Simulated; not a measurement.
Run report: OsO2, geometry relaxation

OsO2 (P4₂/mnm, 6 atoms in the cell), computed with DFT PBE, scalar-relativistic, plane waves, PAW, no spin polarisation.

The structure was made by swapping elements on the sites of another compound; it need not be a known phase. It belongs to a series of runs on one base structure; here: Ru -> Os on all its sites, cell and atoms relaxed. Figures and captions count atoms from 1; the log counts them from 0 in places.

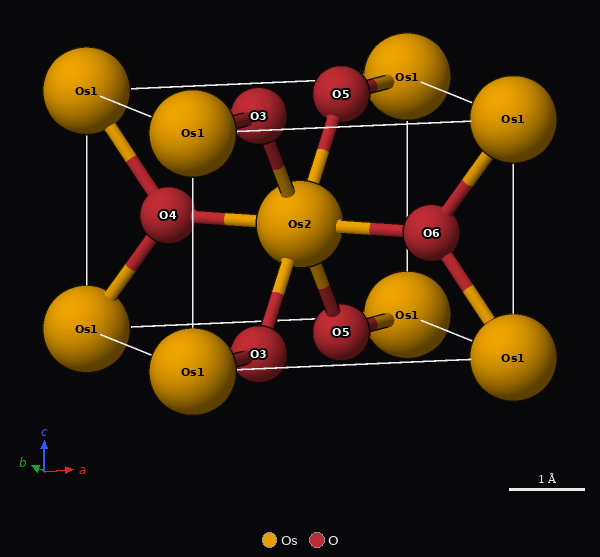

**Figure 1.** The input geometry (ball-and-stick view of the cell of the calculation, seen slightly off an axis; atoms are numbered from 1 in the order of the input).

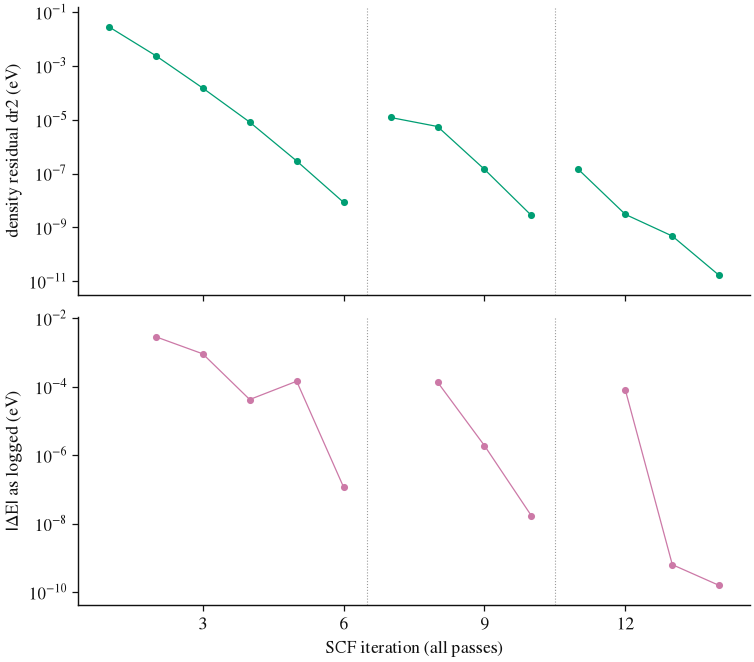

**Figure 2.** Convergence of the self-consistent field: density residual dr2 and size of the energy change against the SCF iteration. The dotted lines part the SCF passes of the relaxation: geometry steps, rejected trials and re-solves on a re-selected basis. The passes take 6, 4 and 4 iterations.

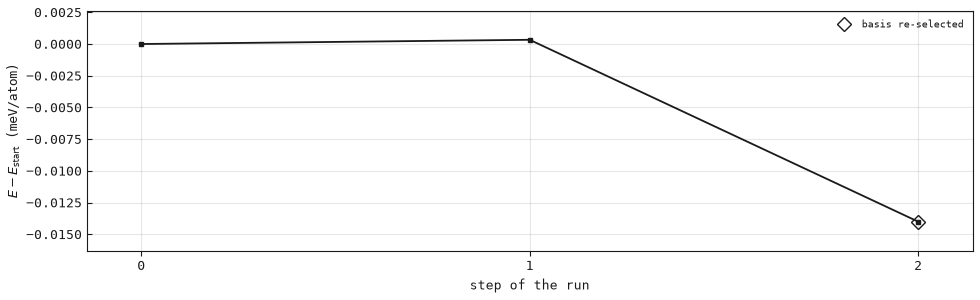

**Figure 3.** Progress of the relaxation, step by step (the first geometry is step 0 here and step 1 in the log). The atoms keep their places relative to the cell (all moves are under 0.005 Å). The space group stays P4_2/mnm (No. 136). After 1 geometry step the energy has risen by next to nothing (0.0 meV per atom). Largest force component: 0.0054 eV/Å at the start, 0.00057 eV/Å at the end. The pressure goes from −0.02 to 0.01 GPa. A last SCF at the same geometry on a re-selected plane-wave basis shifts the energy by next to nothing (0.0 meV per atom). (Atoms are counted from 1 in the order of the input.)

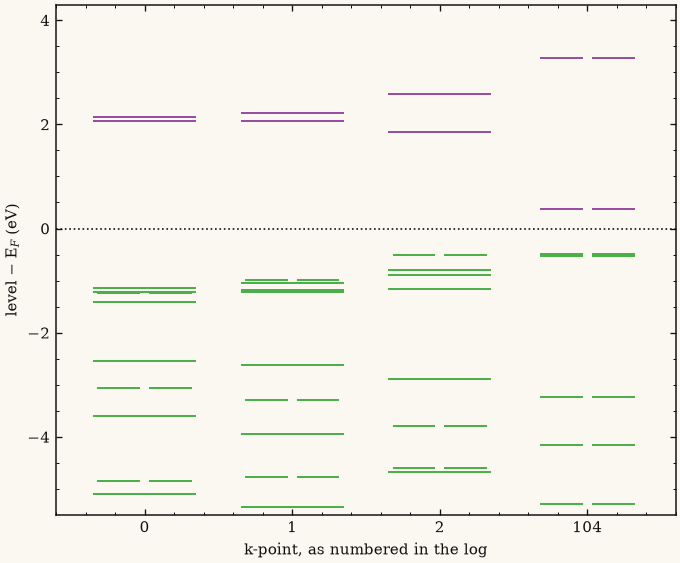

**Figure 4.** Kohn–Sham levels near the Fermi level (dotted) at the few k-points that the log prints; levels within 0.02 eV of each other stand side by side. The system is metallic on the full mesh.

The input and output of the run follow.

## Input file
```yaml
crystal:
  lattice:
    - [4.5077758314, 0.0, 0.0]
    - [0.0, 4.5077758314, 0.0]
    - [0.0, 0.0, 3.2069783032]
  atoms:
    - { symbol: Os, position: [0.0, 0.0, 0.0] }
    - { symbol: Os, position: [0.5, 0.5, 0.5] }
    - { symbol: O, position: [0.3082775646, 0.3082775646, 0.0] }
    - { symbol: O, position: [0.1917224354, 0.8082775646, 0.5] }
    - { symbol: O, position: [0.6917224354, 0.6917224354, 0.0] }
    - { symbol: O, position: [0.8082775646, 0.1917224354, 0.5] }
basis:
  ecutwfc: 420
kpoints:
  mp_grid: { grid: [8, 8, 12] }
hamiltonian:
  xc: pbe
scf:
  occupations: { method: gaussian, width: 0.1 }
output:
  forces: true
  stress: true
  eigenvalues: true
relax:
  adjacent_minimum: "off"
  f_tol: 0.01
  max_steps: 60
  cell: { stress_tol: 0.1 }
```

Launched with:
```bash
dft run input.yaml --threads 2 --pin off --max-ram 5120MiB --backend cpu --events-out ev --progress --plain --runs-dir out
```

## Log
```
Engine: dft, aarch64-unknown-linux-gnu
Pseudopotentials: kind: paw
Pseudopotential: Os, paw, valence charge 16, recommended cutoff 420 eV (normal), Os.paw
Pseudopotential: O, paw, valence charge 6, recommended cutoff 420 eV (normal), O.paw
Functional definition: PBE
  parameter kappa = 0.804
  parameter beta = 0.06672455060314922
  exchange = pbe_x(kappa = kappa, mu = beta*pi^2/3)
  correlation = pbe_c(beta = beta)
Crystal: 6 atoms, lattice volume = 65.166 Å³
Basis set: ecut = 420 eV, 1267 PW (Γ), exchange–correlation on 64×64×48 points (8 copies of the dense FFT grid, shifted against one another)
Bands: 34, of which v1, the nominal top of the filled ones, is band 28 counted from 1 (27 counted from 0)
Symmetry: 16 space group operations
Space group: P42/mnm (ITA 136), of the structure as read, at distance tolerance 4.0e-5 Å
k-points: 105 of 768
Non-local potential: Os, projectors of the file, l = 0: 3, l = 1: 2, l = 2: 2, l = 3: 1
Non-local potential: O, projectors of the file, l = 0: 2, l = 1: 2, l = 2: 1
PAW form: soft (Blöchl's): semilocal exchange-correlation on the pseudo side does not see the compensation charge
PAW one-centre angular grid: Os, 590 points (default); XC on 64 Gauss nodes
PAW one-centre angular grid: O, 110 points (default); XC on 64 Gauss nodes
Initial density: superposition of atomic densities (neutral atoms: chi_scale 0, normalization atom), corrected by the library's trained network
Initial wavefunctions: pseudopotential atomic-orbital guess
Functional: x = pbe(κ = 0.804, μ = 0.2195149727645171), c = pbe(β = 0.06672455060314922)
SCF iter   1: F=—  HF=-25034.336018 eV  |F-HF|=—  |Δ(HF+E_count)|=         —  Δρ=1.10e-2  dr2=2.84e-2  ethr=1.77e-3  ⟨swp⟩=5.4  Hψ=13309  notcnv=0  defer=1
preconditioner: auto → LDOS  [metal: Δε(μ)=0.016 eV  Ē_g=10.659 eV  σ=0.100 eV  W_gap=0.09  n_scr=18 (ndim 8)  ℏωp=29.1 eV  f_vac=0.028  D(μ)=2.74/eV (n_scr^D=18)  β→1.0]
SCF iter   2: F=—  HF=-25034.333130 eV  |F-HF|=—  |Δ(HF+E_count)|=   2.89e-3  Δρ=3.02e-3  dr2=2.39e-3  ethr=5.07e-5  ⟨swp⟩=2.9  Hψ=7563  notcnv=0  defer=1
SCF iter   3: F=—  HF=-25034.332213 eV  |F-HF|=—  |Δ(HF+E_count)|=   9.17e-4  Δρ=6.37e-4  dr2=1.50e-4  ethr=4.27e-6  ⟨swp⟩=2.0  Hψ=6320  notcnv=0  defer=1
SCF iter   4: F=—  HF=-25034.332171 eV  |F-HF|=—  |Δ(HF+E_count)|=   4.24e-5  Δρ=1.41e-4  dr2=8.13e-6  ethr=2.68e-7  ⟨swp⟩=2.0  Hψ=5371  notcnv=0  defer=1
SCF iter   5: F=—  HF=-25034.332026 eV  |F-HF|=—  |Δ(HF+E_count)|=   1.45e-4  Δρ=2.87e-5  dr2=2.93e-7  ethr=1.45e-8  ⟨swp⟩=2.4  Hψ=5884  notcnv=0  defer=1
SCF iter   6: F=-25034.332026 eV  HF=-25034.332026 eV  |F-HF|=2.54e-9  |Δ(HF+E_count)|=   1.16e-7  Δρ=5.66e-6  dr2=8.46e-9  ethr=1.79e-10  ⟨swp⟩=7.3  Hψ=13489  notcnv=0
SCF 1 converged in 6 iterations: F = -25034.332026 eV  dr2 = 8.46e-9
  greatest PAW one-centre occupation: 1.000 electrons in one spin orbital (limit 2), on the Os atom at site 1 (counted from 0), in its partial waves of l = 0
relax step   1: F+E_penalty+E_count = -25034.33202597 eV  Δ(F+E_penalty+E_count) = +0.000e0 eV  max|allowed force component| = 5.447e-3 eV/Å  Δτ_max = 0.0000 Å  P = -0.023 GPa  Ω = 65.166 Å³  (6 SCF iters, dr2 threshold 1.00e-7 eV, accepted)
Crystal: 6 atoms, lattice volume = 65.170 Å³
Initial density: handed on by an earlier stage of this run
Initial wavefunctions: those handed on with the density
iter 1 solved again at ethr=1.26e-8 eV; its pass at ethr=3.10e-3 eV (dr2=7.03e-6 eV) is discarded
SCF iter   1: F=—  HF=-25034.332164 eV  |F-HF|=—  |Δ(HF+E_count)|=         —  Δρ=2.14e-4  dr2=1.21e-5  ethr=1.26e-8  ⟨swp⟩=3.1  Hψ=15939  notcnv=0
preconditioner: auto → LDOS  [metal: Δε(μ)=0.036 eV  Ē_g=10.679 eV  σ=0.100 eV  W_gap=0.20  n_scr=18 (ndim 8)  ℏωp=29.1 eV  f_vac=0.022  D(μ)=2.99/eV (n_scr^D=30)  β→1.0]
SCF iter   2: F=—  HF=-25034.332026 eV  |F-HF|=—  |Δ(HF+E_count)|=   1.37e-4  Δρ=1.19e-4  dr2=5.59e-6  ethr=1.26e-8  ⟨swp⟩=2.0  Hψ=6521  notcnv=0
SCF iter   3: F=—  HF=-25034.332024 eV  |F-HF|=—  |Δ(HF+E_count)|=   1.90e-6  Δρ=1.97e-5  dr2=1.43e-7  ethr=9.97e-9  ⟨swp⟩=2.5  Hψ=6149  notcnv=0
SCF iter   4: F=-25034.332024 eV  HF=-25034.332024 eV  |F-HF|=2.69e-10  |Δ(HF+E_count)|=   1.69e-8  Δρ=2.70e-6  dr2=2.76e-9  ethr=9.87e-11  ⟨swp⟩=4.2  Hψ=11666  notcnv=0
SCF 2 converged in 4 iterations: F = -25034.332024 eV  dr2 = 2.76e-9
relax step   2: F+E_penalty+E_count = -25034.33202415 eV  Δ(F+E_penalty+E_count) = +1.822e-6 eV  max|allowed force component| = 5.658e-4 eV/Å  Δτ_max = 0.0007 Å  P = +0.010 GPa  Ω = 65.170 Å³  energy of the carried Pulay correction = -2.498e-5 eV  (4 SCF iters, dr2 threshold 5.53e-8 eV, accepted)
Initial wavefunctions: pseudopotential atomic-orbital guess (no wavefunctions were taken with the density)
iter 1 solved again at ethr=6.62e-8 eV; its pass at ethr=3.10e-3 eV (dr2=3.70e-5 eV) is discarded
SCF iter   1: F=—  HF=-25034.332190 eV  |F-HF|=—  |Δ(HF+E_count)|=         —  Δρ=1.01e-4  dr2=1.42e-7  ethr=6.62e-8  ⟨swp⟩=3.3  Hψ=22746  notcnv=0
SCF iter   2: F=—  HF=-25034.332110 eV  |F-HF|=—  |Δ(HF+E_count)|=   8.02e-5  Δρ=2.83e-6  dr2=3.03e-9  ethr=2.54e-10  ⟨swp⟩=2.0  Hψ=6130  notcnv=0
SCF iter   3: F=—  HF=-25034.332110 eV  |F-HF|=—  |Δ(HF+E_count)|=  6.33e-10  Δρ=1.19e-6  dr2=4.75e-10  ethr=1.00e-12  ⟨swp⟩=6.1  Hψ=14793  notcnv=0
SCF iter   4: F=-25034.332110 eV  HF=-25034.332110 eV  |F-HF|=3.64e-12  |Δ(HF+E_count)|=  1.56e-10  Δρ=2.38e-7  dr2=1.63e-11  ethr=1.00e-12  ⟨swp⟩=4.0  Hψ=11918  notcnv=0
SCF 3 converged in 4 iterations: F = -25034.332110 eV  dr2 = 1.63e-11
relax step   3: F+E_penalty+E_count = -25034.33210971 eV  Δ(F+E_penalty+E_count) = -8.556e-5 eV  max|allowed force component| = 5.747e-4 eV/Å  Δτ_max = 0.0000 Å  P = +0.011 GPa  Ω = 65.170 Å³  stress off target by 6.42e-2 GPa  SCF on the basis re-selected at this cell (its energy is not comparable with the rows above)  (4 SCF iters)
basis re-selected at this cell: Δ(F+E_penalty+E_count) = -8.556e-5 eV, ΔP = +0.001 GPa vs the last step (what re-selecting the basis moved, of the pressure what is left beyond the Pulay correction that the steps carried, after the strain that the cell walked since its last selection, with what the two solves' SCF thresholds leave and, on support functions, any second-order correction that the steps lacked; it is no measure of the basis error at this ecutwfc). This SCF's stress stands 6.42e-2 GPa from its target on what of the cell is left free (relax.cell.stress_tol is 1.00e-1 GPa) and its largest allowed force component is 5.75e-4 eV/Å (relax.f_tol is 1.00e-2 eV/Å): within both
SCF converged after 4 iterations
Free energy (F): -25034.332110 eV
Harris-Foulkes:  -25034.332110 eV  (|F-HF|=3.64e-12)
Internal energy: -25034.317167 eV  (E = F + TS)
E sigma→0 (E₀):  -25034.324638 eV
Entropy (-TS):   -0.014943 eV (-2.491 meV/atom)
Fermi energy:    14.117820 eV
--- Per-component energies (eV) ---
  E_band       = -416.497506
  E_kinetic    = 1821.283069
  E_local      = -3798.473609  (includes V_loc(G=0)·N_el)
  E_nonlocal   = 188.994867
  E_hartree    = 1434.664509
  E_xc         = -822.420724
  E_vxc        = -936.657166  (∫ρ·V_xc dr)
  E_paw        = -18655.559845  (= ΣΔE_a)
  E_vpaw       = -560.983333  (= ΣTr[D̂ρ^β])
  E_aug_tail   = 0.009729  (compensation charges beyond the density's cutoff)
  E_ewald      = -5202.815163
  E_smearing   = -0.014943  (= −TS)
  E_closure    = 0.000000  (closes the sum)
  Σ components = -25034.332110   (vs F -25034.332110, Δ=0.00e0)
--- Forces (eV/Å), atoms counted from 1 ---
  atom   1  Os    -0.00000000    -0.00000000     0.00000000
  atom   2  Os     0.00000000     0.00000000     0.00000000
  atom   3  O      0.00057469     0.00057469     0.00000000
  atom   4  O     -0.00057469     0.00057469     0.00000000
  atom   5  O     -0.00057469    -0.00057469     0.00000000
  atom   6  O      0.00057469    -0.00057469     0.00000000
  max |Σ_I F_I| component: 8.67e-18 eV/Å
--- Stress (GPa, compression-positive) ---
       -0.015175       0.000000       0.000000
        0.000000      -0.015175       0.000000
        0.000000       0.000000       0.064216
  P = ⅓ Tr σ = 0.0113 GPa (0.113 kbar)
--- Band table (eV; the first three rows and the last of 105) ---
  k-point 0: bands = ["-72.6080", "-72.6054", "-32.3466", "-32.3466", "-31.9646", "-31.9407", "-31.8585", "-31.8585", "-7.0255", "-5.8860", "-4.7778", "-4.7778", "4.6219", "4.9313", "6.3750", "6.6014", "6.6014", "9.0140", "9.2784", "9.2784", "10.5119", "11.0615", "11.0615", "11.5737", "12.7086", "12.8821", "12.8821", "12.9069", "12.9828", "16.1896", "16.2598", "18.4231", "19.3309", "19.3309"]
  k-point 1: bands = ["-72.6077", "-72.6053", "-32.3459", "-32.3459", "-31.9737", "-31.9507", "-31.8572", "-31.8572", "-6.9596", "-5.8488", "-4.8160", "-4.8160", "4.7153", "4.9994", "6.4455", "6.6406", "6.6406", "8.7766", "9.3457", "9.3457", "10.1673", "10.8201", "10.8201", "11.4938", "12.9052", "12.9336", "13.0691", "13.1210", "13.1210", "16.1833", "16.3306", "18.6244", "19.1269", "19.1269"]
  k-point 2: bands = ["-72.6070", "-72.6047", "-32.3439", "-32.3439", "-31.9984", "-31.9780", "-31.8535", "-31.8535", "-6.7729", "-5.7513", "-4.9187", "-4.9187", "4.9856", "5.1903", "6.6553", "6.7534", "6.7534", "8.2115", "9.4431", "9.5202", "9.5202", "10.3245", "10.3245", "11.2202", "12.9541", "13.2169", "13.3234", "13.6155", "13.6155", "15.9628", "16.7089", "18.6842", "18.6842", "19.1418"]
  k-point 104: bands = ["-72.6032", "-72.6032", "-32.3366", "-32.3366", "-32.0933", "-32.0933", "-31.8389", "-31.8389", "-5.5194", "-5.5194", "-5.4231", "-5.4231", "6.1094", "6.1094", "6.4721", "6.4721", "7.0932", "7.0932", "8.8323", "8.8323", "9.9576", "9.9576", "10.8787", "10.8787", "13.5885", "13.5885", "13.6205", "13.6205", "14.4946", "14.4946", "17.3964", "17.3964", "18.4657", "18.4657"]
--- Relaxed structure (2 steps of the walk, 2 accepted, 1 SCFs on fresh bases) ---
  F+E_penalty+E_count = -25034.33210971 eV   max|allowed force component| = 5.747e-4 eV/Å   (the final SCF, on the basis selected at the relaxed cell)
  cell:  # Å, volume = 65.1704 Å³
    - [4.509339645692449, 1.348370573398143e-35, 0.0]
    - [1.348370573398143e-35, 4.509339645692449, 0.0]
    - [0.0, 0.0, 3.2049719821674896]
  atoms:
    - { symbol: Os, position: [4.0086368275504146e-21, -6.6757213549602246e-37, 0.0] }
    - { symbol: Os, position: [0.5, 0.5, 0.5] }
    - { symbol: O, position: [0.3081626948742705, 0.3081626948742705, 0.0] }
    - { symbol: O, position: [0.19183730512572952, 0.8081626948742705, 0.5] }
    - { symbol: O, position: [0.6918373051257295, 0.6918373051257295, 0.0] }
    - { symbol: O, position: [0.8081626948742705, 0.19183730512572952, 0.5] }
```

## Trajectory as extended XYZ (Å, eV, eV/Å), 3 frames, from step=1 to step=3
```
6
Lattice="4.5078 0.0000 0.0000 0.0000 4.5078 0.0000 0.0000 0.0000 3.2070" Properties=species:S:1:pos:R:3:forces:R:3 step=1 energy=-25034.33203 pressure_GPa=-0.02
Os    0.0000    0.0000    0.0000    0.0000   0.0000   0.0000
Os    2.2539    2.2539    1.6035    0.0000   0.0000   0.0000
O     1.3896    1.3896    0.0000   -0.0054  -0.0054   0.0000
O     0.8642    3.6435    1.6035    0.0054  -0.0054   0.0000
O     3.1181    3.1181    0.0000    0.0054   0.0054   0.0000
O     3.6435    0.8642    1.6035   -0.0054   0.0054   0.0000
6
Lattice="4.5093 0.0000 0.0000 0.0000 4.5093 0.0000 0.0000 0.0000 3.2050" Properties=species:S:1:pos:R:3:forces:R:3 step=2 energy=-25034.33202 pressure_GPa=0.01
Os    0.0000    0.0000    0.0000    0.0000   0.0000   0.0000
Os    2.2547    2.2547    1.6025    0.0000   0.0000   0.0000
O     1.3896    1.3896    0.0000    0.0006   0.0006   0.0000
O     0.8651    3.6443    1.6025   -0.0006   0.0006   0.0000
O     3.1197    3.1197    0.0000   -0.0006  -0.0006   0.0000
O     3.6443    0.8651    1.6025    0.0006  -0.0006   0.0000
6
Lattice="4.5093 0.0000 0.0000 0.0000 4.5093 0.0000 0.0000 0.0000 3.2050" Properties=species:S:1:pos:R:3:forces:R:3 step=3 energy=-25034.33211 pressure_GPa=0.01
Os    0.0000    0.0000    0.0000    0.0000   0.0000   0.0000
Os    2.2547    2.2547    1.6025    0.0000   0.0000   0.0000
O     1.3896    1.3896    0.0000    0.0006   0.0006   0.0000
O     0.8651    3.6443    1.6025   -0.0006   0.0006   0.0000
O     3.1197    3.1197    0.0000   -0.0006  -0.0006   0.0000
O     3.6443    0.8651    1.6025    0.0006  -0.0006   0.0000
```

## Key numbers

- outcome: converged
- space group (tolerance 0.01 Å): P4₂/mnm (136)
- electrons treated: 56
- free energy: −25034.3321 eV
- Fermi energy: 14.118 eV
- gap on the k-point mesh: none (metallic)
- pressure: 0.01 GPa
- final volume: 65.17 Å³
- largest force (length of the vector) at the end: 0.001 eV/Å
- final cell: a = 4.509 Å, b = 4.509 Å, c = 3.205 Å, α = 90.00°, β = 90.00°, γ = 90.00°
- hardware: 2 threads of Arm Neoverse V1, 24 GiB of memory available, shared host
- wall time: 18 s (CPU time 36 s)
- peak memory: 0.48 GiB

## Notes

Spin–orbit coupling is left out, which matters for Os.
